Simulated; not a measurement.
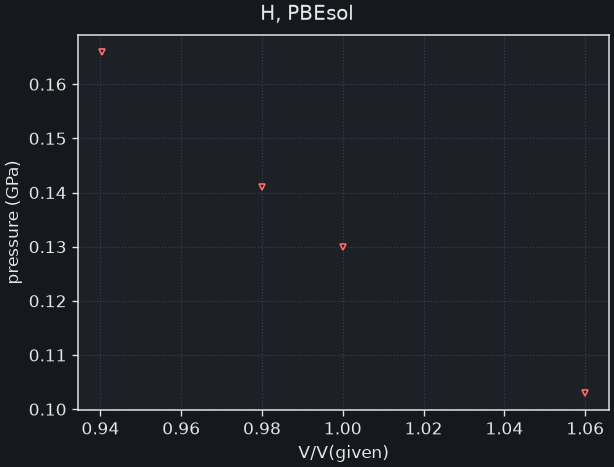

Plotted: pressure against V/V(given) for H, space group P6_3/mmc (No. 194).

The given structure:
```yaml
crystal:
  lattice:
    - [5.17025, 0.00000, 0.00000]
    - [-2.58512, 4.47757, 0.00000]
    - [0.00000, 0.00000, 3.84952]
  atoms:
    - { symbol: H, position: [0.33333, 0.66667, 0.25000] }
    - { symbol: H, position: [0.66667, 0.33333, 0.75000] }
```

Computed with an electronic-structure code: periodic Kohn-Sham DFT of a crystal at fixed atoms, scaled to the stated factor times the given cell; pressure positive in compression. Level: PBEsol, collinear spin. The state reached is ferromagnetic.

```csv
setting,value
method,frozen-core PAW
relativity,scalar
k mesh,6×6×6
occupations,Fermi–Dirac
smearing width,0.02 eV
wave cutoff,420 eV
PAW set,soft_2
```

V(given) is 44.56 Å³/atom.

The point at V/V(given) 1.020 is left out of the plot. What does the calculation give there?

| V/V(given) | pressure (GPa) |
| --- | --- |
| 1.020 | 0.120 |

Keep in mind: PAW files made with PBE; the volumes run don't bracket the minimum of the energy, so any equilibrium value is extrapolated; the atomic fractions, and in a volume scan the shape, are frozen while scaling, which makes layered, chain and framework solids too stiff.

Timing: 5 timed runs behind this (inputs of 2 atoms) needed 3.5 to 9.7 s of wall time each (median 3.8 s), on one thread (processor not recorded). Launch command: `dft run input.yaml --threads 1 --pin off --max-ram 3072MiB --backend cpu --events-out ev --progress --plain --runs-dir out`. The program was a development build.
